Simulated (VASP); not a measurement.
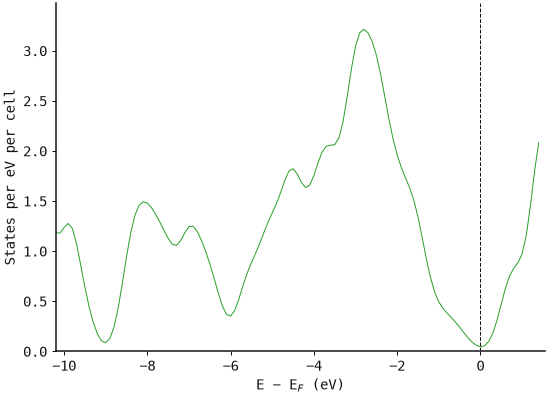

Density of states. Energies are counted from the Fermi level. The DOS curve is built from the levels of the k mesh with Gaussians 0.55 eV wide, which also blur the band edges; ripples of that width can come from the mesh.

Calculation on wurtzite GeSi, space group P6_3mc, 4 atoms in the cell; a = 3.904 Å, c = 6.451 Å (hexagonal axes).

Computed with VASP: r2SCAN, VASP PAW PBE potentials, release 64 (Ge_d, Si), no spin polarisation, no spin-orbit coupling, 8×8×4 k mesh, 520 eV cutoff, Gaussian smearing of 0.02 eV.

> Is there a gap at the Fermi level, and how wide?

There is a gap; over the k points computed it is 0.66 eV (indirect; the smallest direct gap on the k mesh is 0.78 eV).

> Where is the tallest peak of the filled states in the window?

Within the window shown, the tallest peak of the filled states lies 2.6 eV under the valence-band top, at about 3.2 states per eV and cell.

The PAW data sets were made with another functional. Spin-orbit coupling is left out, which matters for Ge. LDA, GGA and most meta-GGA functionals understate gaps. The cell comes from a database of computed structures, and whether it is the stable form of this composition wasn't checked.

Time and hardware: the r2SCAN band structure behind this (4 atoms in its input) needed 6.2 min of wall time on one MPI rank of AMD EPYC 9R45 (Zen 5). Command: `mpirun -np 1 vasp_std > vasp.out`. The host was shared with other jobs.
